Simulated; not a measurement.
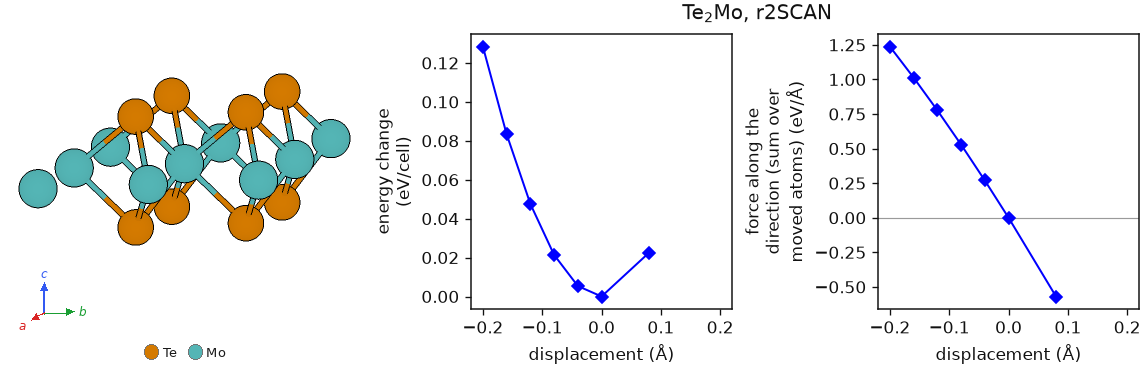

The figure shows the energy change and force along the direction (sum over moved atoms) against displacement for Te₂Mo, space group P-6m2 (No. 187). The slab (repeated in the plane, vacuum cut away) is drawn beside the plot.

Structure:
```xyz
3
Lattice="3.5602 0.0000 0.0000 -1.7801 3.0833 0.0000 0.0000 0.0000 17.5241" Properties=species:S:1:pos:R:3 pbc="T T T"
Te    0.0000    2.0555   15.7341
Te    0.0000    2.0555    1.7900
Mo    0.0000    0.0000    0.0000
```

Computed with an electronic-structure code: one atom of a crystal moved along a line, all else fixed, by plane-wave density functional theory with PAW datasets, free energies less that of the undisturbed cell; scalar-relativistic. Level: r2SCAN, no spin polarisation.

- wave cutoff: 500 eV
- k mesh: 12×12×2
- occupations: Gaussian
- smearing width: 0.05 eV
- k shift: (0, 0, 0) (mesh steps)
- start: as given
- moved atom: 1
- direction: (0.7071, 0.7071, 0) (Cartesian unit vector)

The points at displacement 0.12 Å, 0.16 Å and 0.20 Å are left out of the plot. What values does the calculation give there?

```csv
displacement (Å),energy change (eV/cell),force along the direction (sum over moved atoms) (eV/Å)
0.12,0.0512,-0.87
0.16,0.0921,-1.18
0.20,0.1454,-1.49
```

Note: reference crystal is not relaxed.

Run times: 10 of the runs behind this (r2SCAN single point; inputs of 3 atoms) needed 7.2 to 73 s of wall time each (median 50 s), on 2 threads of Arm Neoverse V2 or Intel Xeon 6975P-C (Granite Rapids). Launch command: `dft run input.yaml --threads 2 --pin off --max-ram 5120MiB --backend cpu --events-out ev --progress --plain --runs-dir out`. The hosts were shared with other jobs. The program was a development build.
